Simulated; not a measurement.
System: CuCl, space group P6_3mc (No. 186).

Starting cell:
```
Cu Cl
1.0
     3.91000    0.00000    0.00000
    -1.95500    3.38620    0.00000
     0.00000    0.00000    6.42000
Cu Cl
2 2
Direct
  0.33333 0.66667 0.00000
  0.66667 0.33333 0.50000
  0.33333 0.66667 0.38500
  0.66667 0.33333 0.88500
```

Computed with an electronic-structure code: periodic Kohn-Sham DFT of a crystal at fixed atoms, scaled to the stated factor times the given cell; pressure positive in compression, energy less spherical unpolarised free atoms. Level: PBE.

- method: all-electron LAPW
- relativity: scalar
- k mesh: 12×12×7
- occupations: Fermi–Dirac
- smearing width: 0.03 eV
- basis error target: 1 (meV/atom)
- nucleus: Gaussian

V(given) is 21.25 Å³/atom.

What does the calculation give for the energy less free atoms and pressure against V/V(given)? The V/V(given) takes the values 0.94, 0.96, 0.98, 0.99, 1.01, 1.02, 1.04, 1.06.

The energy less free atoms rises from −3.1578 eV/atom at V/V(given) 0.94 to −3.1217 eV/atom at 1.06. The pressure falls from 0.185 GPa at V/V(given) 0.94 to −4.157 GPa at 1.06, and changes sign near 0.94. The volume at zero pressure from a fit of the pressures is 20.1 Å³/atom. The bulk modulus from that fit is 48 GPa.

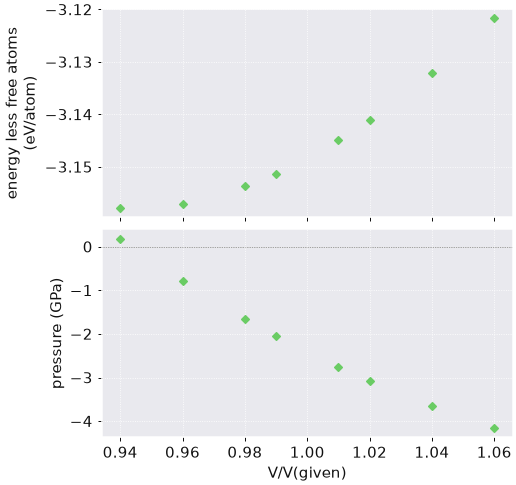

Caveats: small gap, it may come from the mesh; the atomic fractions, and in a volume scan the shape, are frozen while scaling, which makes layered, chain and framework solids too stiff.

Run times: 8 timed runs behind this (inputs of 4 atoms) took 60 s to 1.8 min of wall time each (median 80 s), on one thread of Intel Xeon 6975P-C (Granite Rapids) or Intel Xeon Platinum 8488C (Sapphire Rapids). Launch command: `dft run input.yaml --threads 1 --pin off --max-ram 6144MiB --backend cpu --events-out ev --progress --plain --runs-dir out`. The hosts were shared, and the program was a development build.
